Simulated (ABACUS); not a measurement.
**Al: 7 runs along one coordinate**

System: Al (Fm-3m, 1 atom in the cell).
Method: Kohn-Sham DFT of a periodic cell, PBE, PseudoDojo NC SR 0.4.1 PBE standard, no spin polarisation (ABACUS 3.10.1).

The 7 runs differ only in the geometry, by an even scaling of the cell at fixed fractional positions. The structure derives from an entry of the Crystallography Open Database.

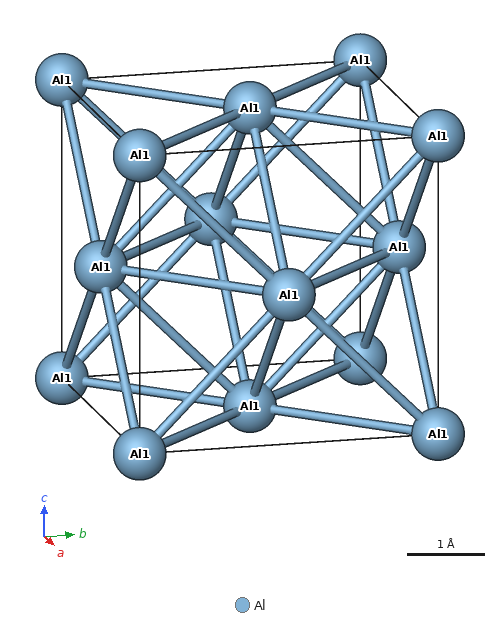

Figure 1. The structure of run 4 (ball-and-stick view of the cell 4 times as large as that of the calculation, set on its symmetry axes, seen slightly off an axis; atoms are numbered from 1 in the order of the input).

**The input of run 4**
```
INPUT_PARAMETERS
suffix              Al
calculation         scf
basis_type          lcao
pseudo_dir          ./
orbital_dir         ./
symmetry            1
dft_functional      pbe
ecutwfc             100
pseudo_rcut         10
nspin               1
nbands              6
ks_solver           genelpa
smearing_method     fd
smearing_sigma      0.00367493
scf_thr             1e-07
scf_nmax            100
mixing_type         broyden
mixing_beta         0.7
cal_force           1
cal_stress          1
out_mul             1
out_chg             1
out_pot             2
out_elf             1
```

**File STRU of run 4**
```
ATOMIC_SPECIES
Al 26.9815 Al.upf

NUMERICAL_ORBITAL
Al_confined-atom_8au_3s3p2d1f.orb

LATTICE_CONSTANT
1.8897261246

LATTICE_VECTORS
0.0000000000 2.0248050000 2.0248050000
2.0248050000 0.0000000000 2.0248050000
2.0248050000 2.0248050000 0.0000000000

ATOMIC_POSITIONS
Direct

Al
0.0
1
0.0000000000 0.0000000000 0.0000000000 1 1 1
```

**File KPT of run 4**
```
K_POINTS
0
Gamma
11 11 11 0 0 0
```

Command:
```bash
OMP_NUM_THREADS=1 mpirun -np 4 abacus > log
```

Lattice vectors (Å) and fractional positions of run 4:
```
   0.000000    2.024805    2.024805
   2.024805    0.000000    2.024805
   2.024805    2.024805    0.000000
Al  0.000000  0.000000  0.000000
```

Run 6 differs from it as follows:
```diff
-out_chg             1
-out_pot             2
-out_elf             1
-0.0000000000 2.0248050000 2.0248050000
-2.0248050000 0.0000000000 2.0248050000
-2.0248050000 2.0248050000 0.0000000000
+0.0000000000 2.0514502267 2.0514502267
+2.0514502267 0.0000000000 2.0514502267
+2.0514502267 2.0514502267 0.0000000000
```

**Results, with one run withheld**

| run | volume per atom (Å³) | free energy per atom, from the lowest run given (meV) | pressure (GPa) |
| --- | --- | --- | --- |
| 1 | 15.607 | 15.71 | 5.46 |
| 2 | 15.939 | 6.56 | 3.40 |
| 3 | 16.271 | 1.46 | 1.55 |
| 4 | 16.603 | 0.00 | −0.11 |
| 5 | 16.935 | 1.81 | −1.60 |
| 6 | 17.267 | ? | ? |
| 7 | 17.599 | 13.88 | −4.13 |

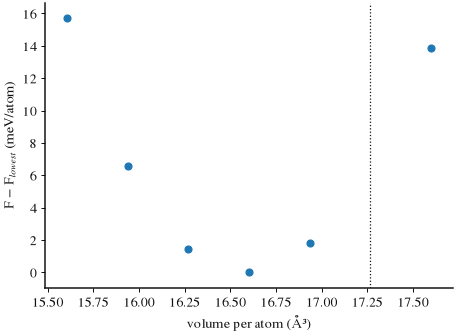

Figure 2. Free energy per atom of the runs given; the dotted line marks run 6.

What should run 6 give?

A cubic polynomial in V^(−2/3) (the Birch–Murnaghan form), fitted to the 6 runs given, misses them by under 0.01 meV per atom. With x = V^(−2/3) − 0.15447 Å⁻², it reads F = 0.17112 + 523.35 x + 3.9046e+05 x² + 5.7502e+05 x³ (meV per atom). At run 6 it gives 6.53 meV per atom, and the run itself gives 6.54. The slope of the fit gives a pressure −dF/dV of −2.94 GPa there, and the run prints −2.94 GPa. The fit has its minimum at 16.579 Å³ per atom, where V d²F/dV² gives 79.1 GPa: the bulk modulus at this level, since symmetry fixes the shape and the positions.

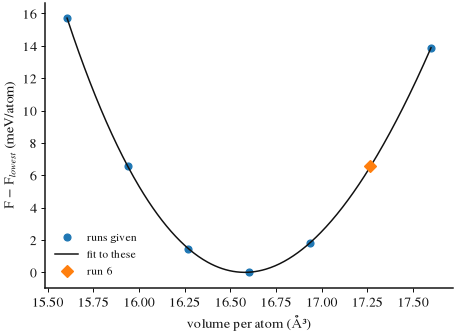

Figure 3. The fit and the withheld run.

**Some lines of the output (run 6)**
```
[...]
                          Volume (Bohr^3) = 116.522
                             Volume (A^3) = 17.2668
 E_Fermi        0.5533344071         7.5285008354
 E_Fermi        0.5514845252         7.5033319020
 E_Fermi        0.5507921525         7.4939116874
 E_Fermi        0.5507913853         7.4939012495
 E_Fermi        0.5507904671         7.4938887561
 E_Fermi        0.5507906255         7.4938909119
 E_KS(sigma->0) -4.6336300946        -63.0437717113
 E_Fermi        0.5507906262         7.4938909213
 final etot is -63.045807255 eV
 EFERMI = 7.4938909213 eV
 TOTAL-PRESSURE: -29.367118 KBAR
 !FINAL_ETOT_IS -63.0458072545796995 eV
```

Notes: Points of doubt noted for this run: home made orbitals.

Wall time of the runs: PBE equation of state (6 runs), 5.6 to 7 s each; PBE single point, 7 s. They ran on 4 MPI ranks of AMD EPYC 7B13 (Zen 3). The times give a sense of scale, and aren't a controlled comparison. The hosts were shared with other jobs.
